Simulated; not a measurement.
# Two runs on TaS₂

System: TaS₂ (P-3m1, 3 atoms in the cell).
Method of run A: DFT PBEsol+U, scalar-relativistic, plane waves, PAW, Ueff = 8 eV on Ta atom 1 d, spin-polarised.

The structure derives from an entry of the Crystallography Open Database. Text and figures count atoms from 1; the logs count them from 0 in places.

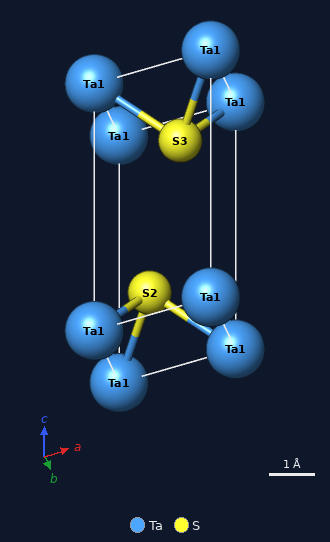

Figure 1. The structure (ball-and-stick view of the cell of the calculation, seen at an oblique angle; atoms are numbered from 1 in the order of the input). Near neighbours in the crystal (not all of them lie inside the picture): Ta has 6 S at 2.43 Å; S has 3 Ta at 2.43 Å.

### Input file, run A
```yaml
crystal:
  lattice:
    - [3.3500014, 0.0, 0.0]
    - [-1.6750007, 2.90118631, 0.0]
    - [0.0, 0.0, 5.85999874]
  atoms:
    - { symbol: Ta, position: [0.0, 0.0, 0.0], spin: 1.0 }
    - { symbol: S, position: [0.3333333333, 0.6666666667, 0.25] }
    - { symbol: S, position: [0.6666666667, 0.3333333333, 0.75] }
basis:
  ecutwfc: 420
  ecutrho_ratio: 4
kpoints:
  mp_grid: { grid: [7, 7, 3] }
hamiltonian:
  xc: pbesol
  hubbard: { sites: [{ site: 0, l: d, u_eff: 8.0 }] }
scf:
  occupations: { method: gaussian, width: 0.05 }
  lower_state_search: "off"
  max_iter: 150
output:
  forces: true
  stress: true
  eigenvalues: true
  populations: true
  hubbard: { sites: [{ site: 0, l: d }] }
magnetization:
  spin_polarized: true
```

Command:
```bash
dft run input.yaml --threads 2 --pin off --max-ram 3072MiB --backend cpu --events-out ev --progress --plain --runs-dir out
```

Hardware: 2 threads of Intel Xeon (Granite Rapids), 64 GiB of memory available, shared host.

### Output, shortened to warnings, some set-up lines, iterations and results (run A)
```
Basis set: ecut = 420 eV, 1135 PW (Γ), exchange–correlation on 48×48×80 points (8 copies of the dense FFT grid, shifted against one another)
Symmetry: 12 space group operations
k-points: 20 of 147
Initial density: superposition of atomic densities (chi_scale 0.1, normalization cell, long waves kept (reshape's long-wave potential 0.04 eV rms))
[...]
SCF iter   1: F=—  HF=-11570.623181 eV  |F-HF|=—  |Δ(HF+E_count)|=         —  Δρ=3.02e-2 (↑2.98e-2 ↓3.02e-2)  dr2=1.81e0  dr2_m=1.38e-1  M=0.822 μB ∫|m|=1.048 μB  β_m=0.30  …
SCF iter   2: F=—  HF=-11570.226560 eV  |F-HF|=—  |Δ(HF+E_count)|=   3.97e-1  Δρ=1.89e-2 (↑1.54e-2 ↓1.89e-2)  dr2=3.21e-1  dr2_m=6.85e-2  M=0.835 μB ∫|m|=1.133 μB  β_m=0.30  …
SCF iter   3: F=—  HF=-11570.266565 eV  |F-HF|=—  |Δ(HF+E_count)|=   4.00e-2  Δρ=1.17e-2 (↑8.91e-3 ↓1.17e-2)  dr2=4.19e-2  dr2_m=3.70e-2  M=0.892 μB ∫|m|=1.231 μB  β_m=0.30  …
SCF iter   4: F=—  HF=-11570.356329 eV  |F-HF|=—  |Δ(HF+E_count)|=   8.98e-2  Δρ=7.77e-3 (↑6.72e-3 ↓7.77e-3)  dr2=1.53e-2  dr2_m=2.38e-2  M=0.983 μB ∫|m|=1.340 μB  β_m=1.00  …
SCF iter   5: F=—  HF=-11570.453063 eV  |F-HF|=—  |Δ(HF+E_count)|=   9.67e-2  Δρ=2.31e-3 (↑2.31e-3 ↓1.68e-3)  dr2=1.31e-3  dr2_m=1.83e-3  M=1.000 μB ∫|m|=1.460 μB  β_m=1.00  …
[... 23 lines ...]
SCF iter  29: F=—  HF=-11570.840099 eV  |F-HF|=—  |Δ(HF+E_count)|=   9.98e-5  Δρ=7.19e-5 (↑7.19e-5 ↓9.18e-6)  dr2=2.91e-6  dr2_m=5.96e-7  M=1.000 μB ∫|m|=1.206 μB  β_m=0.73  …
SCF iter  30: F=—  HF=-11570.840115 eV  |F-HF|=—  |Δ(HF+E_count)|=   1.66e-5  Δρ=1.98e-5 (↑1.98e-5 ↓3.17e-6)  dr2=1.81e-7  dr2_m=4.60e-8  M=1.000 μB ∫|m|=1.208 μB  β_m=0.69  …
SCF iter  31: F=-11570.840117 eV  HF=-11570.840116 eV  |F-HF|=2.50e-8  |Δ(HF+E_count)|=   1.29e-6  Δρ=3.59e-6 (↑3.59e-6 ↓3.18e-6)  dr2=5.76e-9  dr2_m=4.08e-9  M=1.000 μB …
SCF iter  32: F=-11570.840117 eV  HF=-11570.840117 eV  |F-HF|=2.50e-9  |Δ(HF+E_count)|=   4.38e-8  Δρ=1.21e-6 (↑1.21e-6 ↓9.99e-7)  dr2=8.50e-10  dr2_m=4.19e-10  M=1.000 μB …
SCF 1 converged in 32 iterations: F = -11570.840117 eV  dr2 = 8.50e-10
SCF converged after 32 iterations
Magnetization: 1.0000 μB (13.0000 up, 12.0000 down)
Absolute magnetization: 1.2078 μB (∫|ρ↑−ρ↓|, with the PAW one-centre terms)
Spin contamination: 0.0272 ħ² per cell (⟨S²⟩ above its minimum at these occupations)
Per-site moments (μB) at R_I (Å): [(0.6030582346690427, 1.0008597021489294), (-0.0244878141091276, 1.0008597021489294), (-0.024487814109127582, 1.0008597021489294)]
Free energy (F): -11570.840117 eV
Harris-Foulkes:  -11570.840117 eV  (|F-HF|=2.50e-9)
Internal energy: -11570.840117 eV  (E = F + TS)
E sigma→0 (E₀):  -11570.840117 eV
Fermi energy:    10.972022 eV
--- Per-component energies (eV) ---
  E_band       = -189.520299
  E_kinetic    = 587.518619
  E_local      = -1417.315775  (includes V_loc(G=0)·N_el)
  E_nonlocal   = 74.410768
  E_hartree    = 536.592176
  E_xc         = -412.220484
  E_vxc        = -382.331663  (∫ρ·V_xc dr)
  E_hubbard    = 7.131124  (on-site DFT+U / exact-exchange correction)
  E_vhub       = 0.122351  (the Hubbard potential's part of the band-sum identity)
  E_paw        = -9441.084313  (= ΣΔE_a)
  E_vpaw       = -125.108822  (= ΣTr[D̂ρ^β])
  E_aug_tail   = 0.000128  (compensation charges beyond the density's cutoff)
  E_ewald      = -1506.209906
  E_core_change = 0.337545  (= ΣΔE_core)
  E_smearing   = -0.000000  (= −TS)
  E_closure    = -0.000000  (closes the sum)
  Σ components = -11570.840117   (vs F -11570.840117, Δ=0.00e0)
--- Forces (eV/Å), atoms counted from 1 ---
  atom   1  Ta     0.00000000    -0.00000000     0.00000000
  atom   2  S      0.00000000    -0.00000000     1.32109335
  atom   3  S      0.00000000     0.00000000    -1.32109335
  max |Σ_I F_I| component: 9.25e-18 eV/Å
--- Stress (GPa, compression-positive) ---
       21.540979       0.000000       0.000000
       -0.000000      21.540979      -0.000000
        0.000000      -0.000000      11.942687
  P = ⅓ Tr σ = 18.3415 GPa (183.415 kbar)
Occupation matrices written to [file]
--- Löwdin populations: 3 sites ---
  site symbol       q [e]    m [muB]
     0     Ta     12.1381     1.0690
     1      S      6.3249    -0.0476
     2      S      6.3249    -0.0476
  spilling = 0.008485 (of n_electrons = 25.000000)
--- Occupation matrices: 1 shell (run DFT+U table (all-electron-ortho-atomic); ε = 3.63e-3) ---
  Ta0 d_5D: site group D3d (-3m)
  Ta0 d_5D up     Tr n = 2.2910  λ = 0.241 0.241 0.443 0.443 0.924  [2× x2-y2 0.37 (T2g 0.99) Eg(1.00) | 2× xz 0.37 (Eg 0.99) Eg(1.00) | z2 1.00 (T2g 1.00) A1g(1.00)]
  Ta0 d_5D dn     Tr n = 1.2439  λ = 0.123 0.157 0.157 0.404 0.404  [z2 1.00 (T2g 1.00) A1g(1.00) | 2× x2-y2 0.32 (T2g 1.00) Eg(1.00) | 2× xz 0.32 (Eg 1.00) Eg(1.00)]
[...]
```

For run B the input was changed thus:
```diff
-    - { symbol: Ta, position: [0.0, 0.0, 0.0], spin: 1.0 }
+    - { symbol: Ta, position: [0.0, 0.0, 0.0] }
+  initial_magnetization: 0.0
+  spin_locking: { lock_magnetization: hard }
```

Predict how the results change.

The total moment is fixed by the input in run B, so the state need not be the lowest. With the same functional and potentials, run B lies 232.1 meV per atom higher. The gap of 1.39 eV on the mesh closes. The net moment of the cell goes from 1.00 to 0.00 μB. The pressure goes from 18.34 to 9.68 GPa. The largest force goes from 1.321 to 0.974 eV/Å. The SCF takes 10 iterations against 32.

### Output, shortened to warnings, some set-up lines, iterations and results (run B)
```
Warning: output.stress: scf.convergence.dr2_threshold = 1e-7 eV (the SCF's general default) is looser than the 3e-10 eV advised for a printed stress (1e-10 eV for each atom of the cell: 3). What an SCF threshold leaves in a stress goes as its square root, and in the free energy as the threshold itself, and one threshold admits the most on a small cell: of the crystals measured, under no hybrid …
Basis set: ecut = 420 eV, 1135 PW (Γ), exchange–correlation on 48×48×80 points (8 copies of the dense FFT grid, shifted against one another)
Symmetry: 12 space group operations
k-points: 20 of 147
Initial density: superposition of atomic densities (chi_scale 0.1, normalization cell, long waves kept (reshape's long-wave potential 0.07 eV rms))
[...]
SCF iter   1: F=—  HF=-11570.698997 eV  |F-HF|=—  |Δ(HF+E_count)|=         —  Δρ=2.39e-2 (↑2.39e-2 ↓2.39e-2)  dr2=2.91e0  dr2_m=0.00e0  M=0.000 μB ∫|m|=0.000 μB  β_m=0.30  …
SCF iter   2: F=—  HF=-11570.520947 eV  |F-HF|=—  |Δ(HF+E_count)|=   1.78e-1  Δρ=1.80e-2 (↑1.80e-2 ↓1.80e-2)  dr2=2.04e0  dr2_m=0.00e0  M=0.000 μB ∫|m|=0.000 μB  β_m=0.65  …
SCF iter   3: F=—  HF=-11570.124702 eV  |F-HF|=—  |Δ(HF+E_count)|=   3.96e-1  Δρ=4.72e-3 (↑4.72e-3 ↓4.72e-3)  dr2=1.05e-1  dr2_m=0.00e0  M=0.000 μB ∫|m|=0.000 μB  β_m=0.77  …
SCF iter   4: F=—  HF=-11570.137845 eV  |F-HF|=—  |Δ(HF+E_count)|=   1.31e-2  Δρ=2.22e-3 (↑2.22e-3 ↓2.22e-3)  dr2=2.97e-2  dr2_m=0.00e0  M=0.000 μB ∫|m|=0.000 μB  β_m=0.89  …
SCF iter   5: F=—  HF=-11570.140039 eV  |F-HF|=—  |Δ(HF+E_count)|=   2.19e-3  Δρ=6.89e-4 (↑6.89e-4 ↓6.89e-4)  dr2=1.55e-3  dr2_m=0.00e0  M=0.000 μB ∫|m|=0.000 μB  β_m=0.94  …
SCF iter   6: F=—  HF=-11570.142391 eV  |F-HF|=—  |Δ(HF+E_count)|=   2.35e-3  Δρ=3.95e-4 (↑3.95e-4 ↓3.95e-4)  dr2=4.62e-4  dr2_m=0.00e0  M=0.000 μB ∫|m|=0.000 μB  β_m=0.97  …
SCF iter   7: F=—  HF=-11570.143569 eV  |F-HF|=—  |Δ(HF+E_count)|=   1.18e-3  Δρ=1.82e-4 (↑1.82e-4 ↓1.82e-4)  dr2=1.10e-4  dr2_m=0.00e0  M=0.000 μB ∫|m|=0.000 μB  β_m=0.99  …
SCF iter   8: F=—  HF=-11570.143809 eV  |F-HF|=—  |Δ(HF+E_count)|=   2.40e-4  Δρ=7.06e-5 (↑7.06e-5 ↓7.06e-5)  dr2=1.42e-5  dr2_m=0.00e0  M=0.000 μB ∫|m|=0.000 μB  β_m=0.99  …
SCF iter   9: F=—  HF=-11570.143840 eV  |F-HF|=—  |Δ(HF+E_count)|=   3.18e-5  Δρ=1.92e-5 (↑1.92e-5 ↓1.92e-5)  dr2=1.26e-6  dr2_m=0.00e0  M=0.000 μB ∫|m|=0.000 μB  β_m=1.00  …
SCF iter  10: F=-11570.143842 eV  HF=-11570.143842 eV  |F-HF|=1.08e-7  |Δ(HF+E_count)|=   1.19e-6  Δρ=5.46e-6 (↑5.46e-6 ↓5.46e-6)  dr2=7.70e-8  dr2_m=0.00e0  M=0.000 μB …
SCF 1 converged in 10 iterations: F = -11570.143842 eV  dr2 = 7.70e-8
SCF converged after 10 iterations
Stability checked in part: among states of this total moment the steps that led to this state did not find it unstable. No probe was made; neither looks for a lower state of another moment (fixed_total_moment; see scf.lower_state_search)
Magnetization: 0.0000 μB (12.5000 up, 12.5000 down)
Absolute magnetization: 0.0000 μB (∫|ρ↑−ρ↓|)
Spin contamination: 0.0000 ħ² per cell (⟨S²⟩ above its minimum at these occupations)
Per-site moments (μB) at R_I (Å): [(0.0, 1.0008597021489294), (0.0, 1.0008597021489294), (0.0, 1.0008597021489294)]
Free energy (F): -11570.143842 eV
Harris-Foulkes:  -11570.143842 eV  (|F-HF|=1.08e-7)
Internal energy: -11570.139508 eV  (E = F + TS)
E sigma→0 (E₀):  -11570.141675 eV
Entropy (-TS):   -0.004334 eV (-1.445 meV/atom)
Fermi energy:    11.099115 (↑ 11.099115, ↓ 11.099115) eV
--- Per-component energies (eV) ---
  E_band       = -188.038522
  E_kinetic    = 583.492252
  E_local      = -1414.952748  (includes V_loc(G=0)·N_el)
  E_nonlocal   = 74.235352
  E_hartree    = 535.972990
  E_xc         = -411.190151
  E_vxc        = -381.047824  (∫ρ·V_xc dr)
  E_hubbard    = 9.058707  (on-site DFT+U / exact-exchange correction)
  E_vhub       = 3.366476  (the Hubbard potential's part of the band-sum identity)
  E_paw        = -9440.883677  (= ΣΔE_a)
  E_vpaw       = -125.080385  (= ΣTr[D̂ρ^β])
  E_aug_tail   = 0.000128  (compensation charges beyond the density's cutoff)
  E_ewald      = -1506.209906
  E_core_change = 0.337545  (= ΣΔE_core)
  E_smearing   = -0.004334  (= −TS)
  E_closure    = -0.000000  (closes the sum)
  Σ components = -11570.143842   (vs F -11570.143842, Δ=0.00e0)
--- Forces (eV/Å), atoms counted from 1 ---
  atom   1  Ta     0.00000000     0.00000000     0.00000000
  atom   2  S      0.00000000     0.00000000     0.97364930
  atom   3  S      0.00000000    -0.00000000    -0.97364930
  max |Σ_I F_I| component: 1.11e-16 eV/Å
--- Stress (GPa, compression-positive) ---
       10.264199      -0.000000       0.000000
        0.000000      10.264199      -0.000000
        0.000000      -0.000000       8.499995
  P = ⅓ Tr σ = 9.6761 GPa (96.761 kbar)
Occupation matrices written to [file]
--- Löwdin populations: 3 sites ---
  site symbol       q [e]    m [muB]
     0     Ta     12.2803     0.0000
     1      S      6.2531     0.0000
     2      S      6.2531     0.0000
  spilling = 0.008542 (of n_electrons = 25.000000)
--- Occupation matrices: 1 shell (run DFT+U table (all-electron-ortho-atomic); ε = 7.47e-3) ---
  Ta0 d_5D: site group D3d (-3m)
  Ta0 d_5D up     Tr n = 1.8439  λ = 0.243 0.346 0.346 0.455 0.455  [z2 1.00 (T2g 1.00) A1g(1.00) | 2× x2-y2 0.50 (T2g 0.64) Eg(1.00) | 2× xz 0.50 (Eg 0.64) Eg(1.00)]
[...]
```

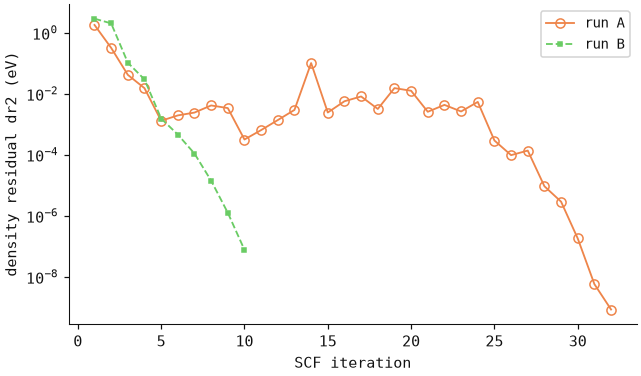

Figure 2. Convergence of the two runs: density residual dr2 against the SCF iteration. Run A takes 32 iterations in all, and run B takes 10.

### The two runs side by side

| quantity | run A | run B |
| --- | --- | --- |
| outcome | converged | converged |
| free energy per atom (eV) | −3856.9467 | −3856.7146 |
| energy per atom, smearing taken to zero (eV) | −3856.9467 | −3856.7139 |
| gap on the mesh (eV) | 1.39 | 0.00 |
| net moment of the cell (μB) | 1.00 | 0.00 |
| absolute moment of the cell (μB) | 1.21 | 0.00 |
| pressure (GPa) | 18.34 | 9.68 |
| largest force (eV/Å) | 1.321 | 0.974 |
| SCF iterations | 32 | 10 |
| irreducible k-points | 20 | 20 |
| plane waves at Γ | 1135 | 1135 |
| wall time (shared host) | 3.5 s | 1.3 s |

For both runs: Spin–orbit coupling is left out, which matters for Ta. For run A: The cell is under a pressure of 18.3 GPa at this level, so it is not at its volume of zero pressure. For run B: Warnings: the SCF threshold is looser than advised for the printed stress. The cell is under a pressure of 9.7 GPa at this level, so it is not at its volume of zero pressure.
